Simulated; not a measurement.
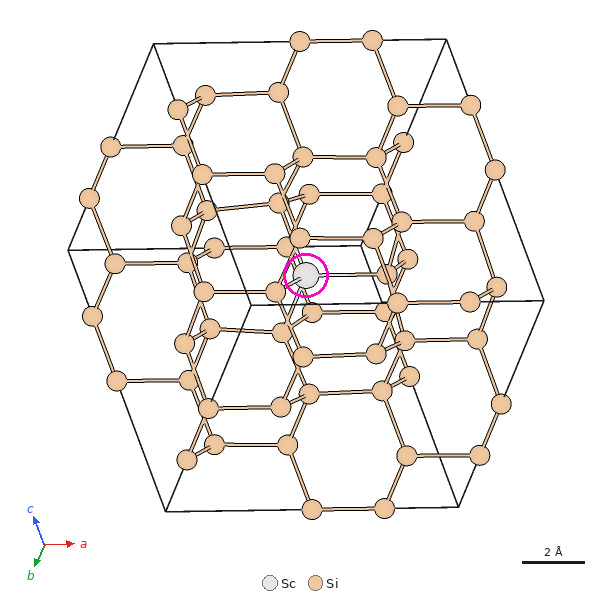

The crystal in a ball-and-stick representation, seen from a general direction. The wireframe shows the supercell. The host is Si, in a cell of 32 sites, and the cell is neutral. A ring marks the defect's site.

Which defect is modelled here, and what are its neighbours?

Scandium on a silicon site (a substitutional impurity). It is bonded to four Si in a tetrahedral arrangement at about 2.6 Å.

Electronic-structure method: unnamed code, DFT PBE, scalar-relativistic, plane waves, PAW. Parameters: E_cut = 420 eV, 2×2×2 k-mesh, Gaussian smearing of 0.02 eV, collinear spins.

Does the cell have a net magnetic moment?

Yes, a net moment of 1.0 μB per cell in this solution.

The atoms were relaxed in the host's cell with DFT PBE, scalar-relativistic, plane waves, PAW.

Cost: the PBE relaxation behind this (32 atoms in its input) took 27 s of wall time on 8 threads of Arm Neoverse V2, with a peak memory of 1.6 GiB. The machine was shared, so the time is rough. The program was a development build.
